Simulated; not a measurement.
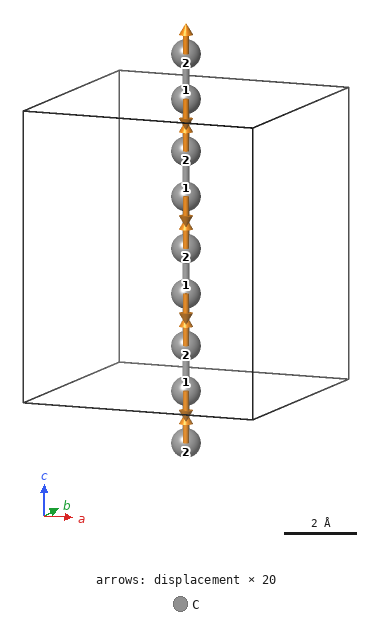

A relaxation of a wire of composition C. The starting structure is drawn; orange arrows show the displacements (the part carried along by the change of the cell is left out), magnified 20 times.

Style: ball-and-stick. Shown: the 3 repeat of the cell, with the vacuum cut short, slightly off an axis.

Level of theory: DFT PBE, scalar-relativistic, plane waves, PAW; settings changed.

Input file:
```yaml
crystal:
  lattice:
    - [9.0, 0.0, 0.0]
    - [0.0, 9.3, 0.0]
    - [0.0, 0.0, 2.7836882773]
  atoms:
    - { symbol: C, position: [0.5, 0.5, 0.0], spin: 0.5 }
    - { symbol: C, position: [0.5, 0.5, 0.465], spin: 0.5 }
basis:
  ecutwfc: 420
kpoints:
  mp_grid: { grid: [1, 1, 23] }
hamiltonian:
  xc: pbe
scf:
  occupations: { method: gaussian, width: 0.05 }
  mixing: { algorithm: msr1, beta: 0.05 }
  initial_density: { chi_scale: 0.1 }
output:
  forces: true
  eigenvalues: true
  stress: true
magnetization:
  spin_polarized: true
relax:
  adjacent_minimum: "off"
  f_tol: 0.01
  max_steps: 45
  cell: { fix: [a, b, alpha, beta, gamma], stress_tol: 0.03 }
```

Command:
```bash
dft run input.yaml --threads 2 --pin off --max-ram 5120MiB --backend cpu --events-out ev --progress --plain --runs-dir out
```

Describe the change and its energy.

The largest moves relative to the structure's centre, 0.045 Å, are those of C1 and C2. Along the periodic axis the drawn cell goes c 8.351 → 7.695 Å (−7.9 %). Near-neighbour distances that change, for instance: C1–C2 1.489 → 1.283 Å, C1–C2 (another image) 1.294 → 1.282 Å. The energy falls by 0.710 eV per cell of the calculation in 4 accepted moves (5 points after the start). Largest force component: 0.58 eV/Å at the start, 0.0084 eV/Å at the end. The SCF was repeated once at an unchanged geometry on a basis and grid sized afresh for the cell, which shifted the energy by 2.4 meV per cell of the calculation at most. The program noted that the starting moments weren't kept.

A run of the calculation behind this (2 atoms in its input) took 22 s (wall time) on 2 threads of Arm Neoverse N1, with a peak memory of 0.39 GiB. The host was shared with other jobs. The program was a development build.
